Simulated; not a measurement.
System: CO on a slab of content P.

Structure:
```yaml
crystal:
  lattice:
    - [3.32250, 0.00000, 0.00000]
    - [0.00000, 4.16690, 0.00000]
    - [0.00000, 0.00000, 24.26410]
  atoms:
    - { symbol: P, position: [0.50000, 0.92810, 0.35031] }
    - { symbol: P, position: [0.00000, 0.57190, 0.35031] }
    - { symbol: P, position: [0.50000, 0.07190, 0.43968] }
    - { symbol: P, position: [0.00000, 0.42810, 0.43968] }
    - { symbol: P, position: [0.00000, 0.92782, 0.55997] }
    - { symbol: P, position: [0.50000, 0.57218, 0.55997] }
    - { symbol: P, position: [0.00000, 0.07324, 0.64913] }
    - { symbol: P, position: [0.50000, 0.42676, 0.64913] }
```

Input of one of the runs behind the figure:
```
crystal:
  lattice:
    - [3.3225242949, 0.0, 0.0]
    - [0.0, 4.1668621241, 0.0]
    - [0.0, 0.0, 27.4141153213]
  atoms:
    - { symbol: P, position: [0.5, 0.9280971978, 0.3100592487] }
    - { symbol: P, position: [0.0, 0.5719028022, 0.3100592487] }
    - { symbol: P, position: [0.5, 0.0719028022, 0.3891555431] }
    - { symbol: P, position: [0.0, 0.4280971978, 0.3891555431] }
    - { symbol: P, position: [0.0, 0.9278178114, 0.4956249286] }
    - { symbol: P, position: [0.5, 0.5721821886, 0.4956249286] }
    - { symbol: P, position: [0.0, 0.073235927, 0.5745443712] }
    - { symbol: P, position: [0.5, 0.426764073, 0.5745443712] }
    - { symbol: C, position: [0.5, 0.857745309, 0.5949718041] }
    - { symbol: O, position: [0.5, 0.857745309, 0.6369209965] }
basis:
  ecutwfc: 420
kpoints:
  mp_grid: { grid: [9, 7, 1] }
hamiltonian:
  xc: pbe
  dispersion: d3bj
scf:
  occupations: { method: gaussian, width: 0.1 }
output:
  forces: true
  eigenvalues: true
relax:
  adjacent_minimum: "off"
  f_tol: 0.03
  max_steps: 70
  constraints: [{ sites: [0, 1, 2, 3] }]
efield:
  axis: 3
  dipole_correction: true
  ramp_width: 0.04
```

Launched with:
```bash
dft run input.yaml --threads 1 --pin off --max-ram 2560MiB --backend cpu --events-out ev --progress --plain --runs-dir out
```

Computed with an electronic-structure code: adsorption at several starting sites on a slab cut from the named crystal, one adsorbate a surface cell, the lower planes held, the adsorption energy counts from the clean slab and the free, spin-polarised adsorbate, negative where bound, plane waves with PAW datasets, Γ-centred k mesh. Level: PBE with D3(BJ), no spin polarisation.

```tsv
setting	value
crystal formula	P
crystal space group number	64
Miller index h	0
Miller index k	1
Miller index l	0
top plane	P
bottom plane	P
planes	4
surface cell	(1, 1)
slab thickness as cut	7.26 Å
vacuum	17 Å
surface area	13.85 Å²
wave cutoff	420 eV
k mesh	9×7×1
occupations	Gaussian
smearing width	0.1 eV
boundary	dipole corrected
adsorbate	CO
```

Sites are named by a rule of distances and placed in fractions of the cell vectors a and b; the slab's top layers relax too; key: 1 = top site at (0.00, 0.07); 2 = hollow site at (0.50, 0.86); 3 = bridge site at (0.25, 0.75).

What does the calculation give for the adsorption energy of each starting site?

The adsorbate slid sideways from no. 1 (by 0.7 Å). Among these starts the lowest is no. 1, at −0.171 eV; the next, no. 2, is 0.939 eV higher. In rising order: no. 1 (−0.171), no. 2 (0.768), no. 3 (0.782), in eV.

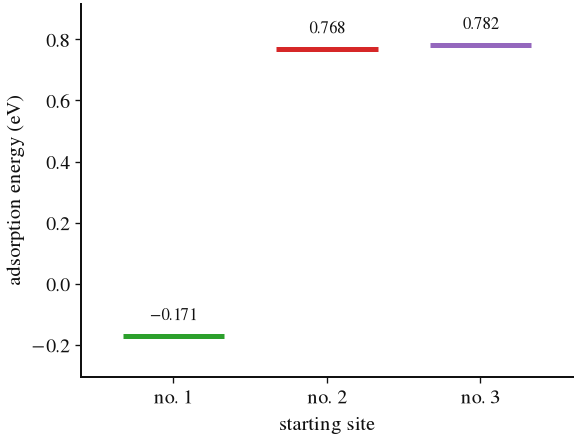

Caveats: a crossing between the sampled k points may be missed; no spin polarisation, a magnetic state may lie lower; odd k mesh can miss points on the zone edge; xc potential rough in thin density.

Run times: 4 timed runs behind this (PBE+D3(BJ) relaxation; inputs of 8 to 10 atoms) took 1.7 to 13 min of wall time each, on one thread of Arm Neoverse N1. The hosts were shared, and the program was a development build.
